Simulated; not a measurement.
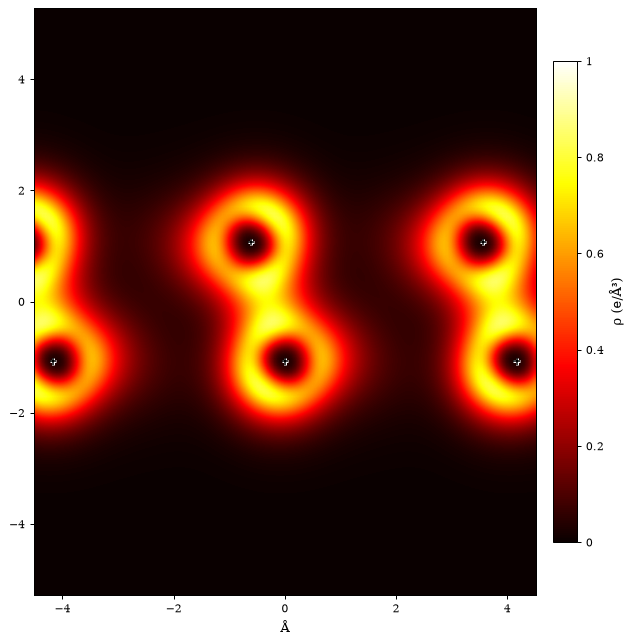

The valence pseudo-density on a plane through atoms (crosses mark nuclei in the plane).

All numbers below come from DFT PBE+D3(BJ), scalar-relativistic, plane waves, PAW.

Candidates:
A. AlP$_{16}$Cl$_{3}$ (slab), a = 6.65 Å, b = 8.33 Å, c = 23.27 Å, α = 90.00°, β = 90.00°, γ = 90.00°. 
B. Na (slab), a = 7.06 Å, b = 7.06 Å, c = 23.94 Å, α = 90.00°, β = 90.00°, γ = 109.47°. 
C. P (slab), a = 6.65 Å, b = 8.33 Å, c = 21.98 Å, α = 90.00°, β = 90.00°, γ = 90.00°. 

Question: Which candidate gave the map?

Answer: Candidate C: P on the (100) plane of the calculation cell, a cut from vacuum to vacuum, which holds P. P–P (2.24 Å): the density is about 0.75 e/Å³ at the midpoint.

Run times: 3 timed runs behind this (inputs of 12 to 20 atoms) took 8.3 s to 10 min of wall time each, on 2 to 4 threads of Arm Neoverse V1 or Intel Xeon 6975P-C (Granite Rapids). The hosts were shared, and the program was a development build.
